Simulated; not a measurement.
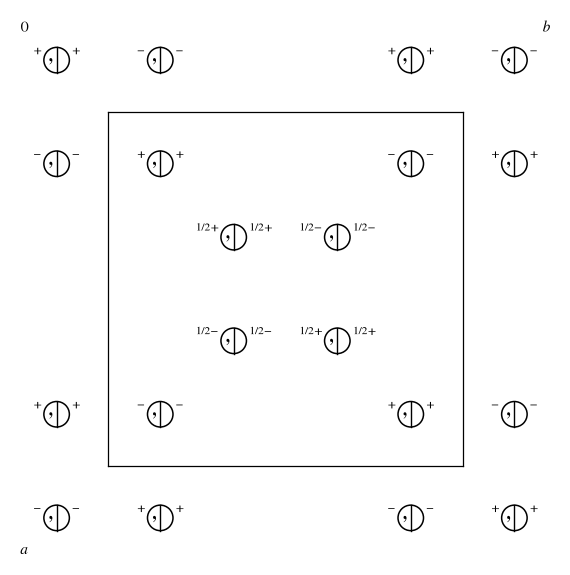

General positions of a space group, projected down c, computed from the operations of a computed or model structure of composition CoCu2GeS4.

A circle is a general position, a comma marks the mirror image, + and − with a fraction give the height (along the projection axis: ½+ is ½ plus the coordinate, − is its negative), and a split circle stands for two positions above each other.

### Give the Hermann–Mauguin symbol and number.

I-42m (No. 121); body-centred tetragonal, point group -42m, 16 general positions a cell.

### Write the general positions (in any order).

For each centring vector (0, 0, 0), (1/2, 1/2, 1/2):
x, y, z
y, −x, −z
−x, −y, z
−y, x, −z
x, −y, −z
y, x, z
−x, y, −z
−y, −x, z

Cost: the calculation behind this (8 atoms in its input) took 44 s on 2 threads (processor not recorded). The program was a development build.
